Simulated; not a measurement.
```
CELL_PARAMETERS angstrom
3.78669 0.00000 0.00000
0.00000 3.78669 0.00000
0.00000 0.00000 3.78669
ATOMIC_POSITIONS crystal
Sr 0.00000 0.00000 0.00000
Fe 0.50000 0.50000 0.50000
O 0.00000 0.50000 0.50000
O 0.50000 0.00000 0.50000
O 0.50000 0.50000 0.00000
```

Space group Pm-3m; a structure from a database of computed crystals, not necessarily the ambient phase; spin-polarised.

These are results of DFT PBEsol, scalar-relativistic, plane waves, PAW, not measurements.

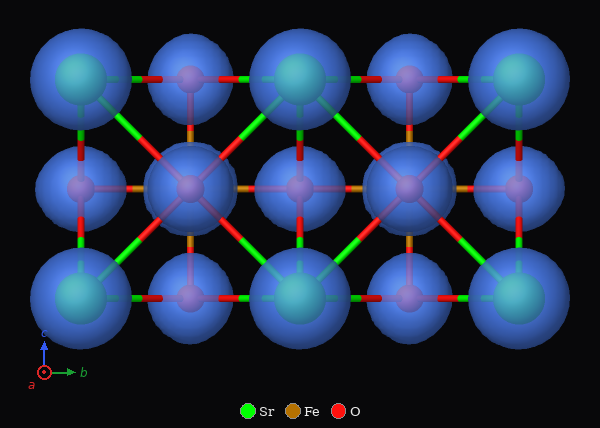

SrFeO3. Isosurface of the valence charge density (pseudo) at 1 e/Å³ (blue), seen along the a axis. Sticks mark near contacts.

The density is the valence pseudo-density of a PAW calculation; it isn't the true density close to the nuclei.

Which contacts does the surface bridge?

At this value the density breaks into separate islands; it holds about 70 % of the electrons treated as valence (semicore included). It bridges none of the near contacts. It is pinched off along the sampled Fe–O (1.89 Å) and Sr–O (2.68 Å) contacts. On the grid the lowest density along these lines, outside the cores, is 0.74 e/Å³ (Fe–O, 1.89 Å) and 0.17 e/Å³ (Sr–O, 2.68 Å).

How are the moments arranged in this solution?

Parallel moments, as they must be, since the calculation's own cell holds one magnetic site; site moments Fe: +2.6 μB in one cell of 5 atoms, with smaller moments on other sites: O (up to +0.16 μB).

Metal or insulator at this level of theory?

It has no gap at the Fermi level in this calculation; for some compounds with open d or f shells that is a failure of the functional, or of the magnetic order tried, and not a property.

A run of the PBEsol cell relaxation behind this (5 atoms in its input) took 35 s (wall time) on 2 threads of Intel Xeon 6975P-C (Granite Rapids), with a peak memory of 0.52 GiB. Command: `dft run input.yaml --threads 2 --pin off --max-ram 5120MiB --backend cpu --events-out ev --progress --plain --runs-dir out`. The host was shared, so the time is rough. The program was a development build.
